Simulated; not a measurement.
System: Ba3Nb2CdO9.

```cif
data_structure
_symmetry_space_group_name_H-M 'P 1'
_symmetry_Int_Tables_number 1
_cell_length_a 5.8909
_cell_length_b 5.8909
_cell_length_c 7.2720
_cell_angle_alpha 90.000
_cell_angle_beta 90.000
_cell_angle_gamma 120.000
_cell_volume 218.55
loop_
_atom_site_label
_atom_site_type_symbol
_atom_site_fract_x
_atom_site_fract_y
_atom_site_fract_z
_atom_site_occupancy
Ba1 Ba 0.00000 0.00000 0.00000 1
Ba2 Ba 0.33333 0.66667 0.66753 1
Ba3 Ba 0.66667 0.33333 0.33247 1
Nb1 Nb 0.33333 0.66667 0.17002 1
Nb2 Nb 0.66667 0.33333 0.82998 1
Cd1 Cd 0.00000 0.00000 0.50000 1
O1 O 0.17665 0.82335 0.31415 1
O2 O 0.82335 0.17665 0.68585 1
O3 O 0.17665 0.35330 0.31415 1
O4 O 0.82335 0.64670 0.68585 1
O5 O 0.64670 0.82335 0.31415 1
O6 O 0.35330 0.17665 0.68585 1
O7 O 0.50000 0.00000 0.00000 1
O8 O 0.00000 0.50000 0.00000 1
O9 O 0.50000 0.50000 0.00000 1
```

Space group P-3m1; a structure from a database of computed crystals, not necessarily the ambient phase; started from the database structure prototype, which need not be the ambient phase; not relaxed (largest force 0.4 eV/Å).

All numbers below come from DFT, HSE06, plane waves, PAW.

> Predict the valence pseudo-density and electron localisation function between the atoms.

Nb–O (1.91 Å): ρ at the midpoint is about 1.1 e/Å³; the ELF peaks at about 0.80 in the valence shell of O, 0.6 Å from its nucleus, and drops to about 0.25 between the two atoms (no localised pair shows between them).
Cd–O (2.25 Å): ρ at the midpoint is about 0.43 e/Å³; the ELF peaks at about 0.85 in the valence shell of O, 0.6 Å from its nucleus, and drops to about 0.10 between the two atoms: no shared electron pair shows on this line.
Ba–O (2.91 Å): ρ at the midpoint is about 0.16 e/Å³; the ELF is about 0.10 at the midpoint; a largely ionic contact.
Nb–O (2.10 Å): the density is about 0.67 e/Å³ at the midpoint; the ELF peaks at about 0.80 in the valence shell of O, 0.6 Å from its nucleus, and drops to about 0.20 between the two atoms; no localised pair shows between them.

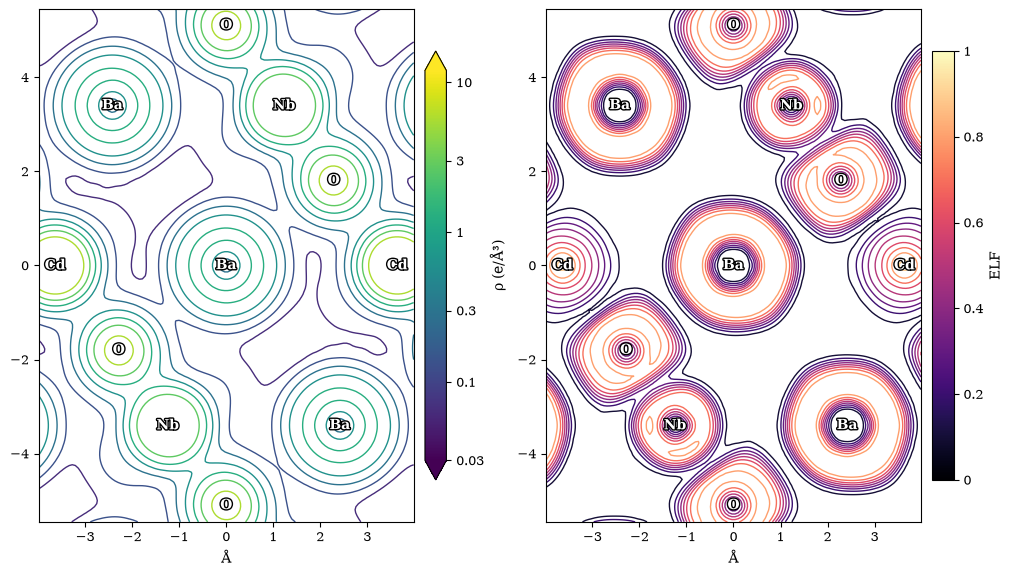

Computed valence pseudo-density and electron localisation function on the (110) plane of the conventional cell, in this order. 

Time and hardware: the HSE06 single point behind this (15 atoms in its input) took 2.3 min on one NVIDIA H100 GPU, with 2 threads of AMD EPYC 7R13 (Zen 3). The host was shared with other jobs. The program was a development build.
